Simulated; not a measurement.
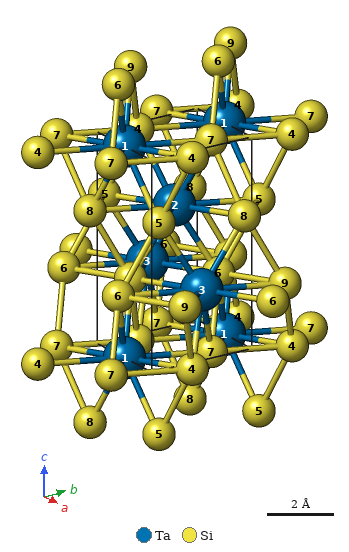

The starting point is crystalline TaSi2 (set up in P6_422). A ball-and-stick model of the cell of the calculation, seen slightly off an axis.

Theory: DFT PBEsol, scalar-relativistic, plane waves, PAW. (plane-wave cutoff 420 eV; k-point mesh 12 × 12 × 6; occupations gaussian; smearing width 0.1 eV; no spin polarisation)

Now this is done to it. Strain along c alone, −2.0 %, is applied. The other axes are held and the atoms relaxed.

The input:
```yaml
crystal:
  lattice:
    - [4.7609902416, 0.0, 0.0]
    - [-2.3804951208, 4.1231384964, 0.0]
    - [0.0, 0.0, 6.4250201748]
  atoms:
    - { symbol: Ta, position: [0.5, 0.0, 0.0] }
    - { symbol: Ta, position: [0.5, 0.5, 0.6666666667] }
    - { symbol: Ta, position: [0.0, 0.5, 0.3333333333] }
    - { symbol: Si, position: [0.1592827538, 0.3185655076, 0.0] }
    - { symbol: Si, position: [0.8407172462, 0.1592827538, 0.6666666667] }
    - { symbol: Si, position: [0.6814344924, 0.8407172462, 0.3333333333] }
    - { symbol: Si, position: [0.8407172462, 0.6814344924, 0.0] }
    - { symbol: Si, position: [0.1592827538, 0.8407172462, 0.6666666667] }
    - { symbol: Si, position: [0.3185655076, 0.1592827538, 0.3333333333] }
basis:
  ecutwfc: 420
kpoints:
  mp_grid: { grid: [12, 12, 6] }
hamiltonian:
  xc: pbesol
scf:
  occupations: { method: gaussian, width: 0.1 }
output:
  forces: true
  stress: true
  eigenvalues: true
relax:
  adjacent_minimum: "off"
  f_tol: 0.008
  max_steps: 40
```

Run as
```bash
dft run input.yaml --threads 2 --pin off --max-ram 5120MiB --backend cpu --events-out ev --progress --plain --runs-dir out
```

Question: Predict the response.

Answer: The energy rises by 8.7 meV per atom. The pressure goes from 0.0 to 4.8 GPa. The principal stresses (compression positive) are 10.1 GPa along c and 2.1 GPa across it. Both are metals. The drawn cell changes as follows: a = b unchanged at 4.761 Å, c 6.556 → 6.425 Å (−2.0 %); the volume changes by −2.0 %. The largest moves relative to the cell, 0.005 Å, are those of Si4, Si5, Si6, Si7, Si8 and Si9. Si8 goes along [−1 1 0]. Ta stays in place. Some distances before and after: Si–Si 2.550 → 2.510 Å, Si–Ta 2.599 → 2.563 Å, Si–Si 2.627 → 2.616 Å, Si–Ta 2.810 → 2.815 Å. The space group stays P6_422 (No. 181).

Drawn alike, the variant:

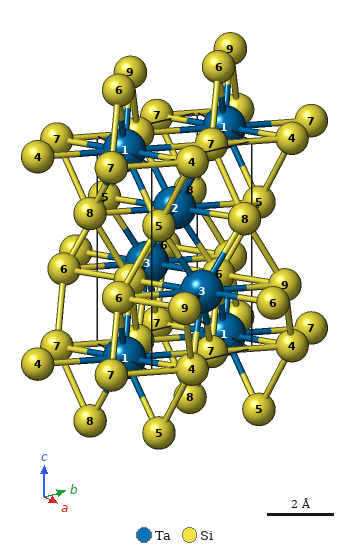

Wall-clock times with 9 atoms in the input, where recorded: PBEsol single point, 22 s; PBEsol relaxation, 72 s. They ran on 2 threads of AMD EPYC 7R43 (Zen 3). This isn't a like-for-like benchmark. The hosts were shared, and the program was a development build.
